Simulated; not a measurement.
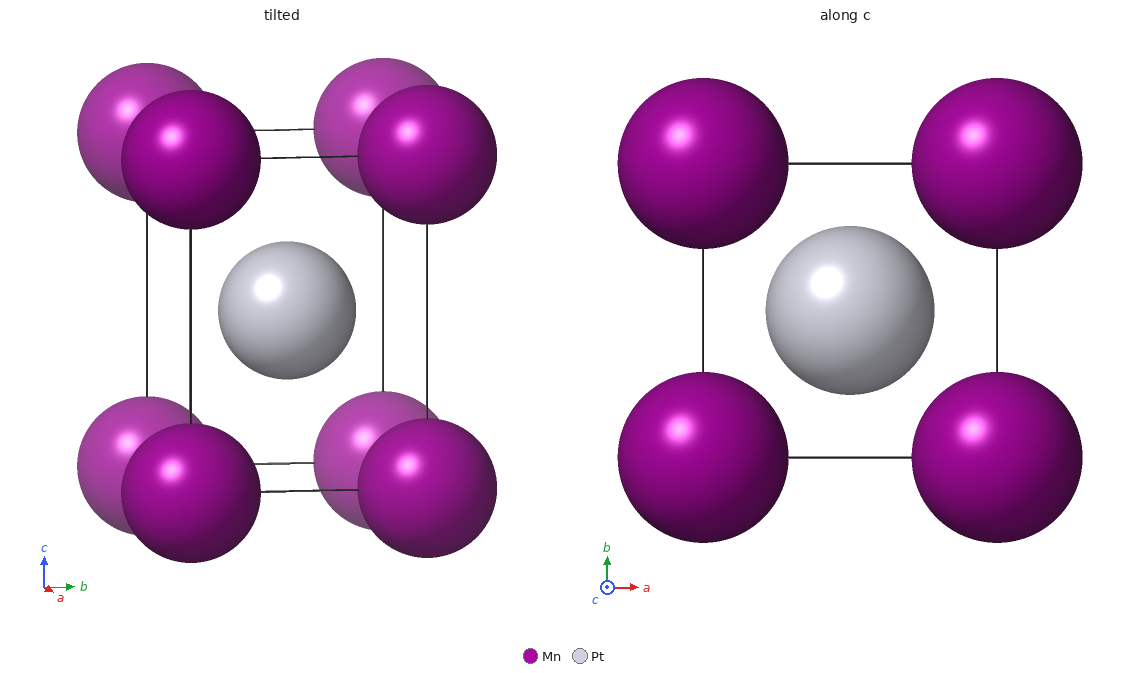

Spheres-only representation of a periodic structure, projected slightly off an axis and along the c axis. Thin lines show the conventional unit cell, with boundary atoms drawn in all their periodic places.

Unit-cell dimensions: a = 2.638 Å, b = 2.638 Å, c = 3.683 Å, α = 90.00°, β = 90.00°, γ = 90.00°.

> Determine the stoichiometry.

MnPt. The cell holds 1 Mn, 1 Pt, counting shared atoms by their share.

> Which of the 230 space groups is it?

P4/mmm (No. 123), with Mn on 1a and Pt on 1d.

> Which known structure type is this?

CuAu (L1₀) type.

Origin of the cell: a structure as deposited in the Crystallography Open Database. Earlier steps of the study may have refined or changed the cell and positions. It went into a calculation with the program.

A run of the LDA phonon calculation behind this needed 2.2 min of wall time on one thread of Intel Xeon 6975P-C (Granite Rapids), with a peak memory of 1.7 GiB. The host was shared, so the time is rough. The program was a development build.
